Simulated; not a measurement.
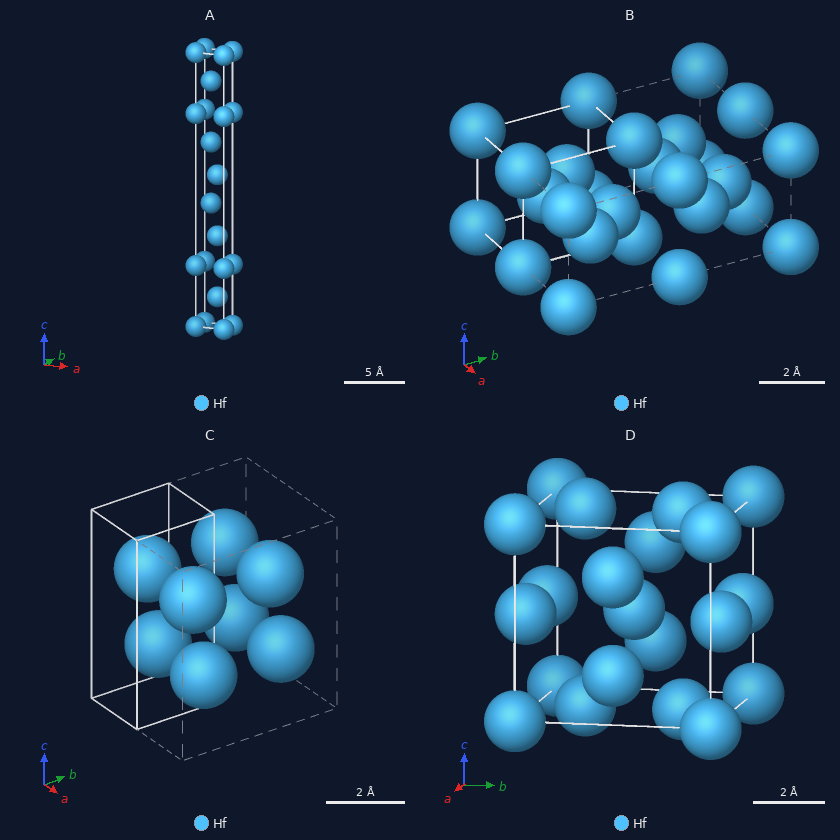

Four structures of Hf, each relaxed to rest (conventional cells in solid outline, small ones repeated, each panel with its own scale). Method: DFT PBE, scalar-relativistic, plane waves, PAW, without spin polarisation.

**Give the type and space group of each panel.**

A: α-samarium (9R) type, R-3m; B: ω phase (AlB₂-like), P6/mmm; C: hexagonal close-packed (Mg type), P6_3/mmc; D: β-tungsten (A15) type, Pm-3n.

**Rank them by energy, lowest first.**

C, then A (+32 meV/atom), B (+44 meV/atom) and D (+247 meV/atom), energies at zero smearing.

**Collect the results in a table.**

| panel | structure | E − E(lowest) (meV/atom) | volume (Å³/atom) | gap (eV) |
| --- | --- | --- | --- | --- |
| C | P6_3/mmc | 0 | 22.5 | metal |
| A | R-3m | 32 | 22.6 | metal |
| B | P6/mmm | 44 | 22.3 | metal |
| D | Pm-3n | 247 | 22.5 | metal |

**The same structures were relaxed again with PBEsol. Does the order change?**

No, every level gives the same order.

| panel | PBE (meV/atom) | PBEsol (meV/atom) |
| --- | --- | --- |
| C | 0 | 0 |
| A | 32 | 33 |
| B | 44 | 34 |
| D | 247 | 232 |

Some of these may be structure types tried for this composition rather than known phases, and the most stable form need not be among them. Gaps are taken on the k-mesh, the band path or extra points of each run.

Wall times: PBEsol cell relaxation (4 runs, 2 to 8 atoms), 40 s to 7.2 min each; PBE cell relaxation (4 runs, 3 to 8 atoms), 99 s to 4.3 min each. They ran on one thread of various Arm Neoverse and Intel Xeon processors (where recorded). Each time covers all that its run computed. Some hosts were shared with other jobs. The program was a development build.
